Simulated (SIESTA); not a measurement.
# A series of single points on MgO

System: MgO (P6₃mc, 4 atoms in the cell).
Method: Kohn-Sham DFT of a periodic cell, PBEsol, PseudoDojo 0.4 standard, converted to PSML, no spin polarisation (SIESTA 5.4.2).

The 7 runs differ only in the geometry, by an even scaling of the cell at fixed fractional positions. The structure derives from a Materials Project entry.

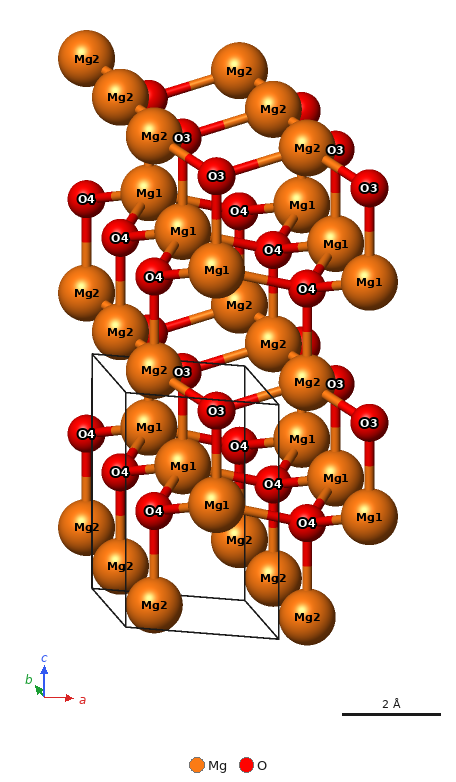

Figure 1. The structure of run 4 (ball-and-stick view of the cell of the calculation, repeated 2 × 3 × 2, seen slightly off an axis; atoms are numbered from 1 in the order of the input). An atom can appear more than once, as a periodic image.

## Input of run 4
```
SystemName                      MgO
SystemLabel                     MgO
NumberOfSpecies                 2
NumberOfAtoms                   4
%block ChemicalSpeciesLabel
  1  12 Mg
  2   8 O
%endblock ChemicalSpeciesLabel

LatticeConstant                 1.0 Ang
%block LatticeVectors
     3.3077869865     0.0000000000     0.0000000000
    -1.6538934933     2.8646275606     0.0000000000
     0.0000000000     0.0000000000     4.9828816700
%endblock LatticeVectors
AtomicCoordinatesFormat         Fractional
%block AtomicCoordinatesAndAtomicSpecies
     0.6666666667     0.3333333333     0.5021597400  1  Mg
     0.3333333333     0.6666666667     0.0021597400  1  Mg
     0.6666666667     0.3333333333     0.9024402600  2  O
     0.3333333333     0.6666666667     0.4024402600  2  O
%endblock AtomicCoordinatesAndAtomicSpecies

%block kgrid.MonkhorstPack
    9   0   0  0.0
    0   9   0  0.0
    0   0   6  0.0
%endblock kgrid.MonkhorstPack
XC.Functional                   GGA
XC.Authors                      PBEsol
PAO.BasisSize                   DZP
PAO.EnergyShift                 0.003 Ry
Mesh.Cutoff                     800 Ry
OccupationFunction              FD
ElectronicTemperature           0.05 eV
MaxSCFIterations                120
SCF.MustConverge                false
SCF.Mixer.Method                Pulay
SCF.Mixer.Weight                0.25
SCF.Mixer.History               8
SCF.DM.Tolerance                5.0e-05
SCF.H.Tolerance                 1.0e-03 eV
WriteForces                     true
Charge.Mulliken                 end
%block PAO.Basis
  Mg 4
  n=2 0 2
    2.604 0.000
  n=3 0 2
    8.229 0.000
  n=2 1 2
    2.943 0.000
  n=3 1 1
    8.229
%endblock PAO.Basis
```

Command:
```bash
siesta MgO.fdf > MgO.out 2>&1
```

Lattice vectors (Å) and fractional positions of run 4:
```
   3.307787    0.000000    0.000000
  -1.653893    2.864628    0.000000
   0.000000    0.000000    4.982882
Mg  0.666667  0.333333  0.502160
Mg  0.333333  0.666667  0.002160
O   0.666667  0.333333  0.902440
O   0.333333  0.666667  0.402440
```

Run 3 differs from it as follows:
```diff
-     3.3077869865     0.0000000000     0.0000000000
-    -1.6538934933     2.8646275606     0.0000000000
-     0.0000000000     0.0000000000     4.9828816700
+     3.2855864049     0.0000000000     0.0000000000
+    -1.6427932025     2.8454012930     0.0000000000
+     0.0000000000     0.0000000000     4.9494385035
```

## Results, with one run withheld

```tsv
run	volume per atom (Å³)	free energy per atom, from the lowest run given (meV)	pressure (GPa)	gap on the mesh (eV)
1	11.096	38.93	12.85	3.56
2	11.332	22.66	9.49	3.45
3	11.568	?	?	?
4	11.804	3.52	3.68	3.23
5	12.040	0.00	1.15	3.12
6	12.276	0.00	−1.11	3.02
7	12.512	3.15	−3.14	2.93
```

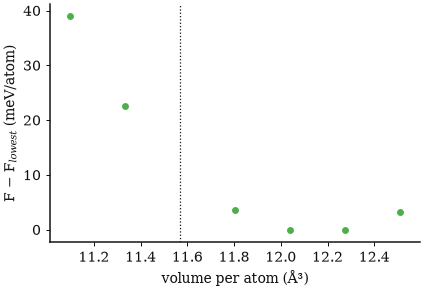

Figure 2. Free energy per atom of the runs given; the dotted line marks run 3.

Fit the runs given and predict run 3.

A cubic polynomial in V^(−2/3) (the Birch–Murnaghan form), fitted to the 6 runs given, misses them by at most 0.03 meV per atom. With x = V^(−2/3) − 0.19266 Å⁻², it reads F = 3.0786 + 1982.7 x + 2.7867e+05 x² − 2.3526e+05 x³ (meV per atom). At run 3 it gives 10.97 meV per atom, and the run itself gives 10.95. The slope of the fit gives a pressure −dF/dV of 6.43 GPa there, and the run prints 6.45 GPa. The fit has its minimum at 12.159 Å³ per atom, where V d²F/dV² gives 118 GPa. Cell shape and fractional positions are held, so this is the stiffness under even scaling; the relaxed bulk modulus wasn't computed. The gap on the mesh goes, without turning, from 3.56 eV in run 1 to 2.93 eV in run 7; run 3 has 3.33 eV. These are gaps of this functional on this mesh, which can miss the band edges; they aren't the measured gap.

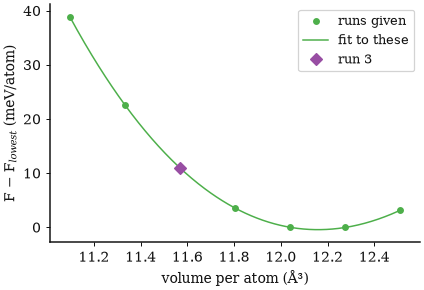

Figure 3. The fit and the withheld run.

## Some lines of the output (run 3)
```
[...]
outcell: Cell volume (Ang**3)        :     46.2714
stepf: Fermi-Dirac step function
siesta: Etot    =     -4123.767747
siesta: FreeEng =     -4123.767747
        iscf     Eharris(eV)        E_KS(eV)     FreeEng(eV)     dDmax    Ef(eV) dHmax(eV)
siesta: E_KS(eV) =            -4129.5259
siesta: E_KS - E_eggbox =     -4129.5259
siesta: Etot    =     -4129.525902
siesta: FreeEng =     -4129.525902
siesta:         Fermi =      -6.950647
siesta: Cell volume =         46.271369 Ang**3
    Orbital volume contribution        =           2.646299 eV
```

Notes: Points of doubt noted for this run: mulliken charges of long orbitals. With a small basis of atomic orbitals these values can differ much from converged plane-wave results.

Time and hardware: 7 timed runs behind this (PBEsol single point; inputs of 4 atoms) needed 35 to 38 s of wall time each (median 37 s), on one thread of Arm Neoverse V2. Launch command of the longest: `siesta < MgO.fdf > MgO.out 2>&1`. The hosts were shared, so the times are rough.
